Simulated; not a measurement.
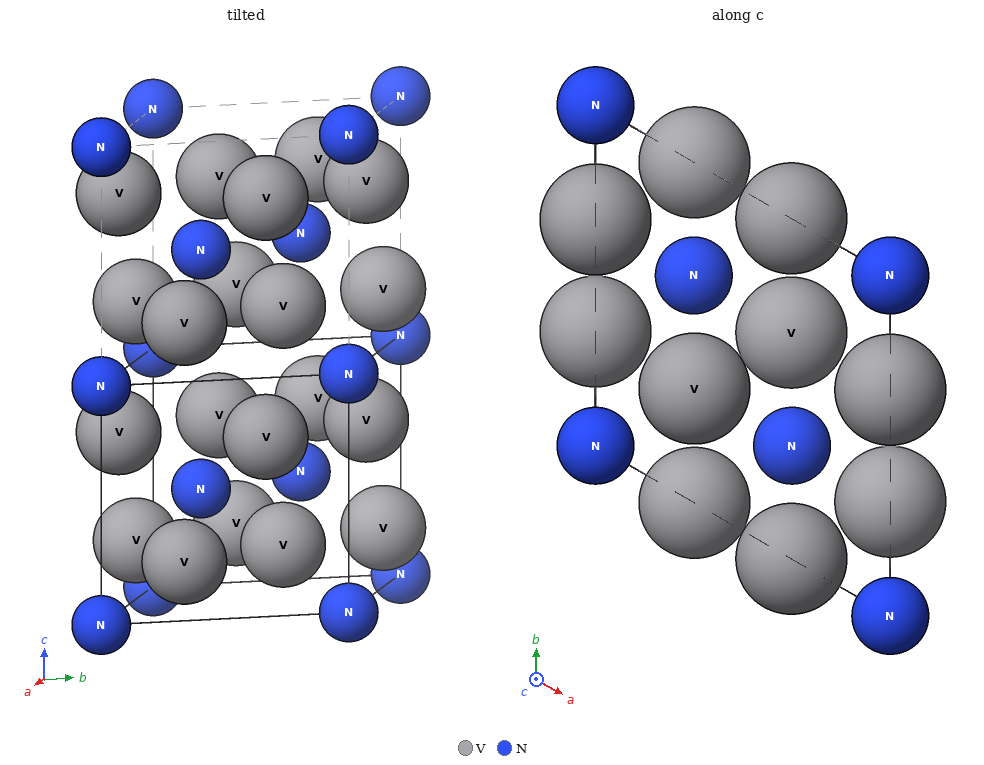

The figure gives a spheres-only picture of the atoms, viewed slightly off an axis and along the c axis. 1×1×2 cells are drawn; the solid outline is the conventional unit cell.

V₂N, space group P-31m (No. 162), a = 4.90 Å, b = 4.90 Å, c = 4.54 Å, α = 90.00°, β = 90.00°, γ = 120.00°.

Calculation details: DFT r2SCAN, scalar-relativistic, plane waves, PAW; a kinetic-energy cutoff of 500 eV, k-grid 12×12×8, Gaussian smearing of 0.1 eV, no spin polarisation.

### How large a gap does the method give, if there is one?

A metal: bands cross the Fermi level.

### State the hydrostatic pressure.

The computed pressure is -4.0 GPa (stretched: it would shrink).

The structure was taken from a structure listed in the Materials Project. Earlier steps of the study may have refined or changed the cell and positions. A calculation with the program used it as input.

The r2SCAN single point behind this (9 atoms in its input) needed 4.8 min on one thread of Intel Xeon at 2.7 GHz, with a peak memory of 1.5 GiB. The host was shared, so the time is rough. The program was a development build.
